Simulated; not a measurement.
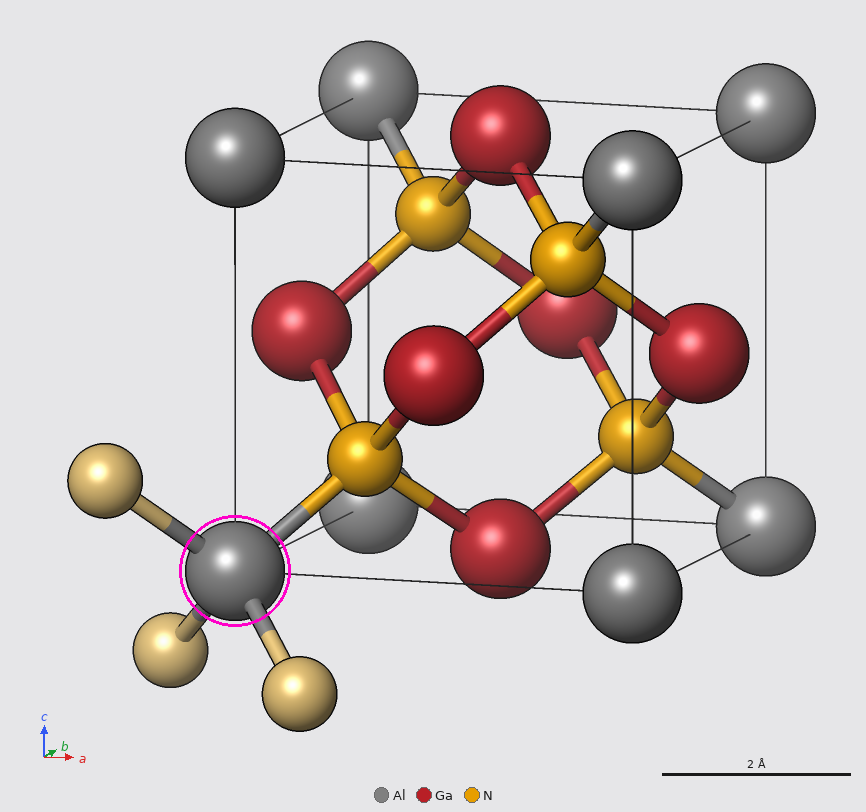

View slightly off an axis, drawn as a ball-and-stick model. The frame is the conventional unit cell; atoms at its boundary are shown with their periodic copies. The neighbours of the ringed atom that lie outside the box are added in fainter colours.

Cell parameters: a = 4.465 Å, b = 4.465 Å, c = 4.465 Å, α = 90.00°, β = 90.00°, γ = 90.00°.

Sticks mark Al–N up to 2.38 Å, Ga–N up to 2.45 Å (cut-off distances).

**Count the atoms and give the formula.**

AlGa$_{3}$N$_{4}$. The cell holds 1 Al, 3 Ga, 4 N, counting shared atoms by their share.

**Identify the circled atom and its coordination.**

It is the only aluminium atom in the cell, bonded to four N in a tetrahedral arrangement at about 1.9 Å.

**What is the Hermann-Mauguin symbol of the space group?**

P-43m (No. 215), with Al on 1a, Ga on 3c and N on 4e.

**What kind of network do the bonds form?**

The bonds build a three-dimensional framework.

Provenance: a structure listed in the Materials Project. The cell was then strained or its atoms displaced on purpose. The atoms were relaxed in a fixed cell with DFT r2SCAN, scalar-relativistic, plane waves, PAW.

Timing: the r2SCAN relaxation behind this (8 atoms in its input) needed 2 min on 2 threads of Intel Xeon 6975P-C (Granite Rapids), with a peak memory of 0.98 GiB. Launch command: `dft run input.yaml --threads 2 --pin off --max-ram 5120MiB --backend cpu --events-out ev --progress --plain --runs-dir out`. The host was shared with other jobs. The program was a development build.
